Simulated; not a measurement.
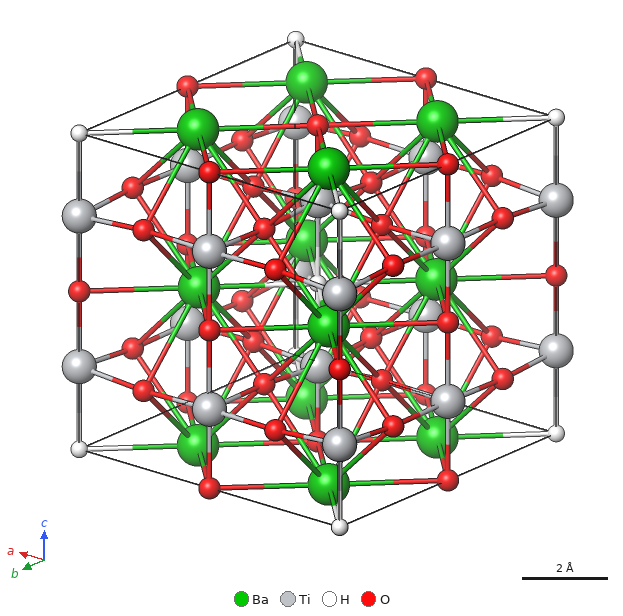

A ball-and-stick rendering, viewed from a general direction. Atoms at the boundary of the conventional unit cell (the box) are drawn once for each face, edge or corner they touch.

The cell is given by a = 8.012 Å, b = 8.012 Å, c = 8.012 Å, α = 90.00°, β = 90.00°, γ = 90.00°.

The composition is Ba4Ti4HO11.

Q: What is the Bravais lattice?

A: Body-centred tetragonal.

Q: To which atoms is each Ba bonded?

A: Each Ba has eleven O and one H in a cuboctahedral arrangement (about 2.8 to 2.9 Å to O, 2.8 Å to H).

Q: To which atoms is each H bonded?

A: Each H has four Ba and two Ti in a distorted octahedral arrangement (about 2.8 Å to Ba, 2.1 Å to Ti).

Q: What is the topology of the bonding, in broad terms?

A: The bonds build a three-dimensional framework.

The initial geometry was a structure as deposited in the Crystallography Open Database, repeated into a supercell with a point defect put in. The atoms were relaxed in a fixed cell with the program, DFT, PBE, plane-wave PAW, scalar-relativistic.

Time and hardware: the run behind this (20 atoms in its input) needed 2.1 min on one thread of Arm Neoverse V2, with a peak memory of 0.8 GiB. The host was shared with other jobs. The program was a development build.
